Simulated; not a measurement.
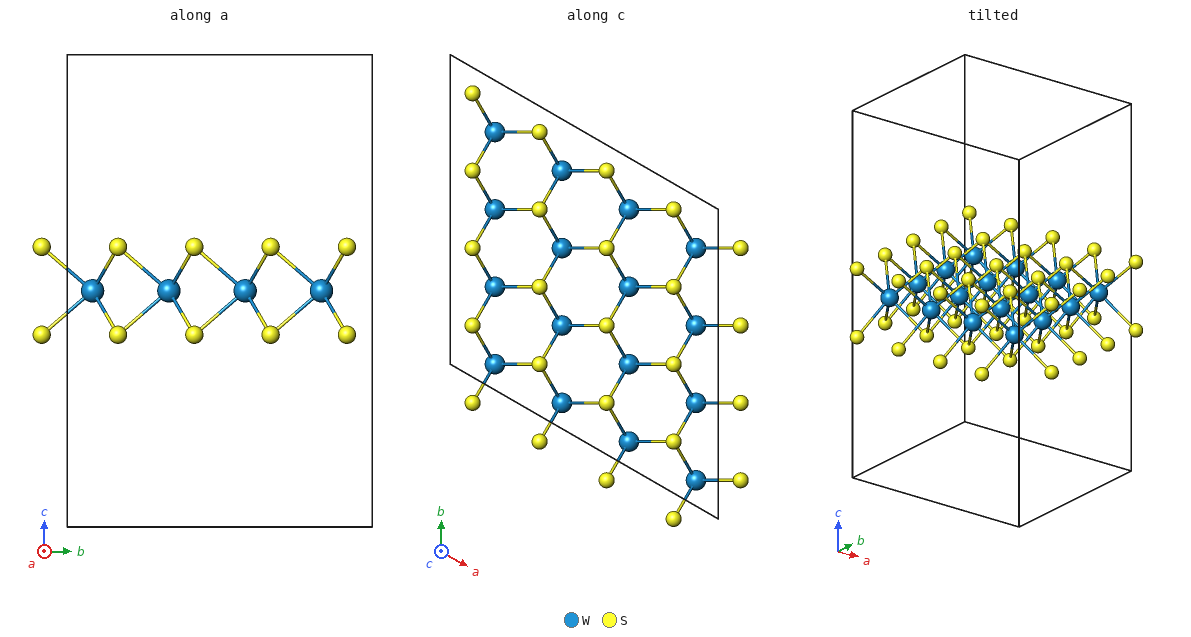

The crystal in a ball-and-stick representation, seen along the a axis, along the c axis and slightly off an axis. One simulation cell is framed, with atoms on its boundary repeated. A few atoms beyond the faces are included.

Describe the crystal.

The solid is WS2. Atoms per cell: 48 (16 W, 32 S). W is linked to six S in a trigonal prismatic arrangement. The coordination shell of S holds three W in a trigonal pyramidal arrangement. Some metal-metal contacts may not be counted. The contacts within bonding distance build WS2 layers parallel to (001).

The structure comes from a structure listed in the Materials Project. Earlier steps of the study, as a rule a relaxation of our own, may have changed the cell and positions, so they can lie some per cent off the listed ones. A calculation with the program used it as input.

A run of the PBE+D3(BJ) single point behind this (48 atoms in its input) took 54 s of wall time on 4 threads of Arm Neoverse V1, with a peak memory of 4.1 GiB. The host was shared with other jobs. The program was a development build.
